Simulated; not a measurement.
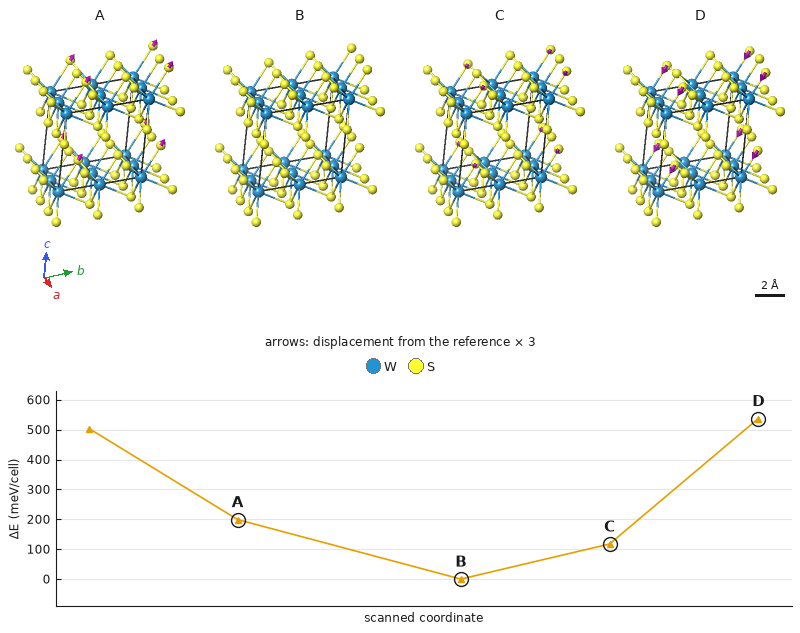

A scan of solid WS2 (R3m) along one coordinate. A ball-and-stick model of the cell of the calculation, seen slightly off an axis. Purple arrows: displacements from the reference.

Method: DFT PBE+D3(BJ), scalar-relativistic, plane waves, PAW. Set-up: plane-wave cutoff 420 eV; k-point mesh 6 × 6 × 6; occupations gaussian; smearing width 0.05 eV; no spin polarisation. Energies (free energies at the smearing named) are counted from the relaxed crystal.

Q: What is being scanned?

A: An S atom (one in each cell of 12 atoms) is moved towards the nearest copy of atom 2 (W) at 2.407 Å, all else fixed. In the frames the displacement is −0.18 Å (A), 0.00 Å (B), 0.12 Å (C), 0.24 Å (D). Of the computed points the lowest is at the displacement 0.00 Å, 0 meV/cell. A fit over the points gives a curvature at zero of about 15 eV/Å². At the highest point the shortest interatomic distance is 2.17 Å, against 2.41 Å in the reference. The distortion takes the space group from R3m to Cm.

Cost: 5 of the runs behind this (PBE+D3(BJ) single point; inputs of 12 atoms) took 27 to 72 s of wall time each (median 58 s), on one thread of Arm Neoverse V2. The hosts were shared, and the program was a development build.
